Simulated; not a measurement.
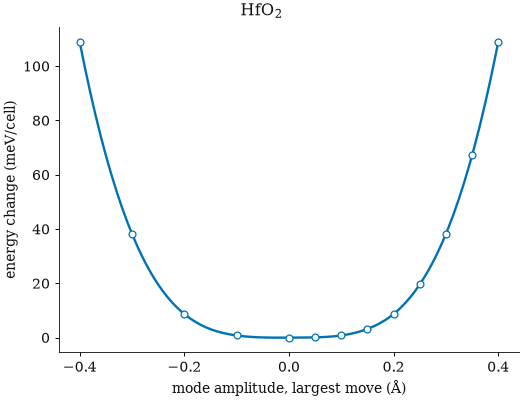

The picture above shows the energy change against mode amplitude for HfO₂, space group P4_2/nmc (No. 137).

Structure:
```xyz
6
Lattice="3.6043 0.0000 0.0000 0.0000 3.6043 0.0000 0.0000 0.0000 5.2640" Properties=species:S:1:pos:R:3 pbc="T T T"
Hf    1.8022    1.8022    2.6320
Hf    0.0000    0.0000    0.0000
O     0.0000    1.8022    3.6493
O     1.8022    0.0000    4.2467
O     1.8022    0.0000    1.6147
O     0.0000    1.8022    1.0173
```

Displacement pattern for amplitude 1 (x, y, z for each atom, in the order of the cell):
| atom | x | y | z |
| --- | --- | --- | --- |
| Hf1 | 0.00 | −0.09 | 0.00 |
| Hf2 | 0.00 | −0.09 | 0.00 |
| O3 | 0.00 | 1.00 | 0.00 |
| O4 | 0.00 | 1.00 | 0.00 |
| O5 | 0.00 | 0.01 | 0.00 |
| O6 | 0.00 | 0.01 | 0.00 |

Computed with an electronic-structure code: a normal mode of the cell frozen into a crystal at growing amplitude, by plane-wave density functional theory with PAW datasets, free energies less that of the undisturbed cell, pressure positive in compression; scalar-relativistic. Level: PBE, no spin polarisation.

wave cutoff 420 eV; k mesh 6×6×4; occupations Gaussian; smearing width 0.05 eV; k shift (0, 0, 0) (mesh steps); start relaxed.

The points at mode amplitude −0.3, −0.1, 0.2 and 0.4 follow from computed ones by symmetry.

From this curve and the settings, what does the calculation give for the force along the mode, pressure and gap on the k mesh at the same points?

The force along the mode falls from 0.99 eV/Å at mode amplitude −0.40 Å to −0.99 eV/Å at 0.40 Å, and changes sign near 0.00 Å. The pressure goes from 1.306 GPa at mode amplitude −0.40 Å to 1.306 GPa at 0.40 Å, not monotonically, with a low of 0.024 GPa at 0.00 Å. The gap on the k mesh stays open and runs from 4.184 eV at mode amplitude −0.40 Å to 4.184 eV at 0.40 Å, with its largest value, 4.670 eV, at 0.00 Å.

| mode amplitude, largest move (Å) | force along the mode (eV/Å) | pressure (GPa) | gap on the k mesh (eV) |
| --- | --- | --- | --- |
| −0.40 | 0.99 | 1.306 | 4.184 |
| −0.30 | 0.47 | 0.608 | 4.401 |
| −0.20 | 0.16 | 0.240 | 4.646 |
| −0.10 | 0.03 | 0.071 | 4.667 |
| 0.00 | 0.00 | 0.024 | 4.670 |
| 0.05 | −0.01 | 0.035 | 4.670 |
| 0.10 | −0.03 | 0.071 | 4.667 |
| 0.15 | −0.07 | 0.138 | 4.662 |
| 0.20 | −0.16 | 0.240 | 4.646 |
| 0.25 | −0.29 | 0.392 | 4.520 |
| 0.30 | −0.47 | 0.608 | 4.401 |
| 0.35 | −0.70 | 0.907 | 4.287 |
| 0.40 | −0.99 | 1.306 | 4.184 |

Run times: 9 of the runs behind this (PBE single point; inputs of 6 atoms) took 4.3 to 9 s of wall time each (median 6.1 s), on 1 to 2 threads of Arm Neoverse V2. Launch command of the longest: `dft run input.yaml --threads 2 --pin off --max-ram 5120MiB --backend cpu --events-out ev --progress --plain --runs-dir out`. The hosts were shared with other jobs. The program was a development build.
